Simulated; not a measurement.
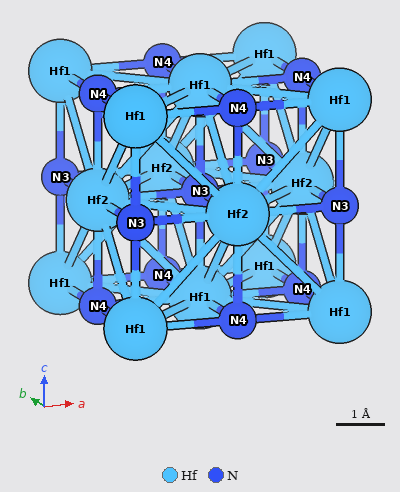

The structure as given in the input (ball-and-stick view of the cell 2 times as large as that of the calculation, set on its symmetry axes, seen slightly off an axis; atoms are numbered from 1 in the order of the input). Near neighbours in the crystal (not all of them lie inside the picture): Hf has 12 Hf at 3.22 Å and 6 N at 2.27 Å; N has 6 Hf at 2.27 Å.

## HfN: one change and its effect

System: HfN (Fm-3m, 4 atoms in the cell).
Method of run 1: DFT PBE, scalar-relativistic, plane waves, PAW, no spin polarisation.

The structure derives from an entry of the Crystallography Open Database. Text and figures count atoms from 1; the logs count them from 0 in places.

Input file, run 1:
```yaml
crystal:
  lattice:
    - [3.2157737866, 0.0, 0.0]
    - [0.0, 3.2157737866, 0.0]
    - [0.0, 0.0, 4.5477909025]
  atoms:
    - { symbol: Hf, position: [0.0, 0.0, 0.0] }
    - { symbol: Hf, position: [0.5, 0.5, 0.5] }
    - { symbol: "N", position: [0.0, 0.0, 0.5] }
    - { symbol: "N", position: [0.5, 0.5, 0.0] }
basis:
  ecutwfc: 420
kpoints:
  mp_grid: { grid: [10, 10, 8] }
hamiltonian:
  xc: pbe
scf:
  occupations: { method: gaussian, width: 0.1 }
output:
  forces: true
  stress: true
  eigenvalues: true
```

Launched with:
```bash
dft run input.yaml --threads 2 --pin off --max-ram 5120MiB --backend cpu --events-out ev --progress --plain --runs-dir out
```

Hardware: 2 threads of AMD EPYC (Zen 5), 32 GiB of memory available, shared host.

Output, shortened to warnings, some set-up lines, iterations and results (run 1):
```
Basis set: ecut = 420 eV, 919 PW (Γ), exchange–correlation on 48×48×64 points (8 copies of the dense FFT grid, shifted against one another)
Symmetry: 32 space group operations
k-points: 105 of 800
Initial density: superposition of atomic densities (neutral atoms: chi_scale 0, normalization atom), corrected by the library's trained network
[...]
SCF iter   1: F=—  HF=-32217.372014 eV  |F-HF|=—  |Δ(HF+E_count)|=         —  Δρ=5.74e-3  dr2=1.92e-2  ethr=1.77e-3  ⟨swp⟩=4.7  Hψ=12453  notcnv=0  defer=10
SCF iter   2: F=—  HF=-32217.367513 eV  |F-HF|=—  |Δ(HF+E_count)|=   4.50e-3  Δρ=1.33e-3  dr2=8.73e-4  ethr=3.10e-5  ⟨swp⟩=2.0  Hψ=6216  notcnv=0  defer=22
SCF iter   3: F=—  HF=-32217.367259 eV  |F-HF|=—  |Δ(HF+E_count)|=   2.55e-4  Δρ=7.55e-4  dr2=1.73e-4  ethr=1.41e-6  ⟨swp⟩=2.6  Hψ=6516  notcnv=0  defer=22
SCF iter   4: F=—  HF=-32217.367241 eV  |F-HF|=—  |Δ(HF+E_count)|=   1.77e-5  Δρ=2.79e-4  dr2=1.77e-5  ethr=2.79e-7  ⟨swp⟩=2.0  Hψ=7086  notcnv=0  defer=22
SCF iter   5: F=—  HF=-32217.367130 eV  |F-HF|=—  |Δ(HF+E_count)|=   1.11e-4  Δρ=6.89e-5  dr2=9.16e-7  ethr=2.85e-8  ⟨swp⟩=2.9  Hψ=7481  notcnv=0  defer=22
SCF iter   6: F=—  HF=-32217.367129 eV  |F-HF|=—  |Δ(HF+E_count)|=   4.29e-7  Δρ=1.46e-5  dr2=6.69e-8  ethr=1.61e-10  ⟨swp⟩=9.2  Hψ=20479  notcnv=0
SCF iter   7: F=-32217.367129 eV  HF=-32217.367129 eV  |F-HF|=6.95e-9  |Δ(HF+E_count)|=   1.45e-8  Δρ=3.62e-6  dr2=4.66e-9  ethr=1.08e-10  ⟨swp⟩=4.6  Hψ=14674  notcnv=0
SCF 1 converged in 7 iterations: F = -32217.367129 eV  dr2 = 4.66e-9
SCF converged after 7 iterations
Free energy (F): -32217.367129 eV
Harris-Foulkes:  -32217.367129 eV  (|F-HF|=6.95e-9)
Internal energy: -32217.357943 eV  (E = F + TS)
E sigma→0 (E₀):  -32217.362536 eV
Entropy (-TS):   -0.009186 eV (-2.296 meV/atom)
Fermi energy:    23.460924 eV
--- Per-component energies (eV) ---
  E_band       = 333.371978
  E_kinetic    = 1111.549561
  E_local      = -9550.918497  (includes V_loc(G=0)·N_el)
  E_nonlocal   = -2397.255955
  E_hartree    = 4524.398032
  E_xc         = -722.719250
  E_vxc        = -688.944641  (∫ρ·V_xc dr)
  E_paw        = -14108.870424  (= ΣΔE_a)
  E_vpaw       = 2810.145964  (= ΣTr[D̂ρ^β])
  E_aug_tail   = 0.000194  (compensation charges beyond the density's cutoff)
  E_ewald      = -11073.541604
  E_smearing   = -0.009186  (= −TS)
  E_closure    = 0.000000  (closes the sum)
  Σ components = -32217.367129   (vs F -32217.367129, Δ=0.00e0)
--- Forces (eV/Å), atoms counted from 1 ---
  atom   1  Hf    -0.00000000    -0.00000000    -0.00000000
  atom   2  Hf     0.00000000     0.00000000    -0.00000000
  atom   3  N     -0.00000000     0.00000000     0.00000000
  atom   4  N      0.00000000    -0.00000000     0.00000000
  max |Σ_I F_I| component: 1.48e-29 eV/Å
--- Stress (GPa, compression-positive) ---
       -0.277969       0.000000       0.000000
        0.000000      -0.277969       0.000000
        0.000000       0.000000       0.714395
  P = ⅓ Tr σ = 0.0528 GPa (0.528 kbar)
```

For run 2 the input was changed thus:
```diff
-  mp_grid: { grid: [10, 10, 8] }
+  mp_grid: { grid: [16, 16, 16] }
```

How does run 2 compare with run 1?

The free energy of run 2 is 3.2 meV per atom lower, which measures how much it depends on this numerical setting. The number of SCF iterations is the same. The irreducible k-points go from 105 to 405.

Output, shortened to warnings, some set-up lines, iterations and results (run 2):
```
Basis set: ecut = 420 eV, 919 PW (Γ), exchange–correlation on 48×48×64 points (8 copies of the dense FFT grid, shifted against one another)
Symmetry: 32 space group operations
k-points: 405 of 4096
Initial density: superposition of atomic densities (neutral atoms: chi_scale 0, normalization atom), corrected by the library's trained network
[...]
SCF iter   1: F=—  HF=-32217.385094 eV  |F-HF|=—  |Δ(HF+E_count)|=         —  Δρ=5.81e-3  dr2=1.97e-2  ethr=1.77e-3  ⟨swp⟩=4.8  Hψ=48206  notcnv=0  defer=30
SCF iter   2: F=—  HF=-32217.380438 eV  |F-HF|=—  |Δ(HF+E_count)|=   4.66e-3  Δρ=1.39e-3  dr2=9.75e-4  ethr=3.18e-5  ⟨swp⟩=2.0  Hψ=24231  notcnv=0  defer=77
SCF iter   3: F=—  HF=-32217.380152 eV  |F-HF|=—  |Δ(HF+E_count)|=   2.86e-4  Δρ=7.75e-4  dr2=1.86e-4  ethr=1.57e-6  ⟨swp⟩=2.5  Hψ=25246  notcnv=0  defer=77
SCF iter   4: F=—  HF=-32217.380133 eV  |F-HF|=—  |Δ(HF+E_count)|=   1.89e-5  Δρ=2.88e-4  dr2=1.84e-5  ethr=3.01e-7  ⟨swp⟩=2.0  Hψ=27302  notcnv=0  defer=77
SCF iter   5: F=—  HF=-32217.380022 eV  |F-HF|=—  |Δ(HF+E_count)|=   1.11e-4  Δρ=6.99e-5  dr2=8.95e-7  ethr=2.96e-8  ⟨swp⟩=2.9  Hψ=29099  notcnv=0  defer=77
SCF iter   6: F=—  HF=-32217.380022 eV  |F-HF|=—  |Δ(HF+E_count)|=   4.04e-7  Δρ=1.46e-5  dr2=6.10e-8  ethr=1.61e-10  ⟨swp⟩=9.4  Hψ=80870  notcnv=0
SCF iter   7: F=-32217.380021 eV  HF=-32217.380021 eV  |F-HF|=9.24e-9  |Δ(HF+E_count)|=   1.56e-8  Δρ=3.46e-6  dr2=3.84e-9  ethr=9.83e-11  ⟨swp⟩=4.7  Hψ=56691  notcnv=0
SCF 1 converged in 7 iterations: F = -32217.380021 eV  dr2 = 3.84e-9
SCF converged after 7 iterations
Free energy (F): -32217.380021 eV
Harris-Foulkes:  -32217.380021 eV  (|F-HF|=9.24e-9)
Internal energy: -32217.373801 eV  (E = F + TS)
E sigma→0 (E₀):  -32217.376911 eV
Entropy (-TS):   -0.006220 eV (-1.555 meV/atom)
Fermi energy:    23.422066 eV
--- Per-component energies (eV) ---
  E_band       = 333.268001
  E_kinetic    = 1111.510552
  E_local      = -9550.808596  (includes V_loc(G=0)·N_el)
  E_nonlocal   = -2397.255845
  E_hartree    = 4524.303946
  E_xc         = -722.716796
  E_vxc        = -688.940612  (∫ρ·V_xc dr)
  E_paw        = -14108.865651  (= ΣΔE_a)
  E_vpaw       = 2810.155010  (= ΣTr[D̂ρ^β])
  E_aug_tail   = 0.000194  (compensation charges beyond the density's cutoff)
  E_ewald      = -11073.541604
  E_smearing   = -0.006220  (= −TS)
  E_closure    = 0.000000  (closes the sum)
  Σ components = -32217.380021   (vs F -32217.380021, Δ=0.00e0)
--- Forces (eV/Å), atoms counted from 1 ---
  atom   1  Hf     0.00000000    -0.00000000     0.00000000
  atom   2  Hf     0.00000000    -0.00000000     0.00000000
  atom   3  N      0.00000000     0.00000000     0.00000000
  atom   4  N      0.00000000     0.00000000     0.00000000
  max |Σ_I F_I| component: 8.13e-29 eV/Å
--- Stress (GPa, compression-positive) ---
       -0.026838      -0.000000       0.000000
        0.000000      -0.026838       0.000000
        0.000000       0.000000       0.067307
  P = ⅓ Tr σ = 0.0045 GPa (0.045 kbar)
```

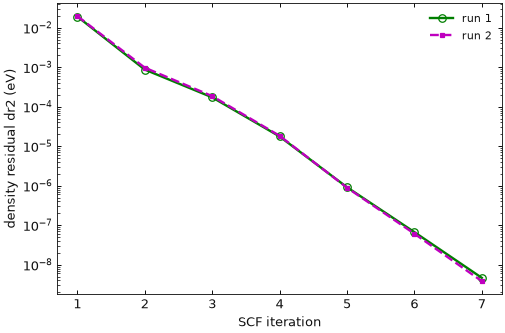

Convergence of the two runs: density residual dr2 against the SCF iteration. Run 1 takes 7 iterations in all, and run 2 takes 7.

The two runs side by side:

| quantity | run 1 | run 2 |
| --- | --- | --- |
| outcome | converged | converged |
| free energy per atom (eV) | −8054.3418 | −8054.3450 |
| energy per atom, smearing taken to zero (eV) | −8054.3406 | −8054.3442 |
| gap on the mesh (eV) | 0.00 | 0.00 |
| pressure (GPa) | 0.05 | 0.00 |
| largest force (eV/Å) | 0.000 | 0.000 |
| SCF iterations | 7 | 7 |
| irreducible k-points | 105 | 405 |
| plane waves at Γ | 919 | 919 |
| wall time (shared host) | 1.7 s | 6.2 s |

For both runs: Spin–orbit coupling is left out, which matters for Hf.
